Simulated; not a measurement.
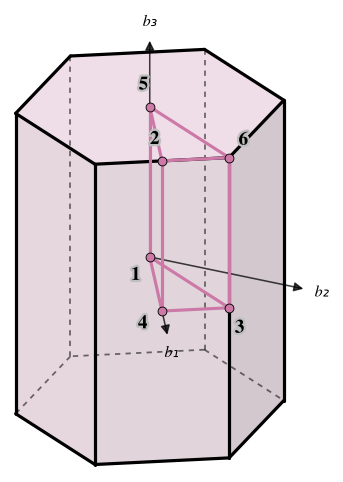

The first Brillouin zone of a primitive hexagonal lattice (hP; extended symbol hP2) is drawn with its special points numbered. Crystal: In2Bi, the input geometry of an electronic-structure calculation (not necessarily at equilibrium). All values are computed from the atomic coordinates in the standard setting (tolerance 0.002 Å).

a = 5.388 Å, b = 5.388 Å, c = 3.211 Å, α = 90.00°, β = 90.00°, γ = 120.00°.

Labels and path follow the convention of Hinuma et al. (2017), as computed by seekpath; the arrows show the directions of the reciprocal primitive vectors b₁, b₂, b₃, in which coordinates are given.

Q: Give the label and coordinates of each numbered point.

A:
| no. | label | coordinates |
| --- | --- | --- |
| 1 | Γ | (0, 0, 0) |
| 2 | L | (1/2, 0, 1/2) |
| 3 | K | (1/3, 1/3, 0) |
| 4 | M | (1/2, 0, 0) |
| 5 | A | (0, 0, 1/2) |
| 6 | H | (1/3, 1/3, 1/2) |

Time and hardware: the LDA single point behind this (3 atoms in its input) took 13 s of wall time on one thread (processor not recorded). The program was a development build.
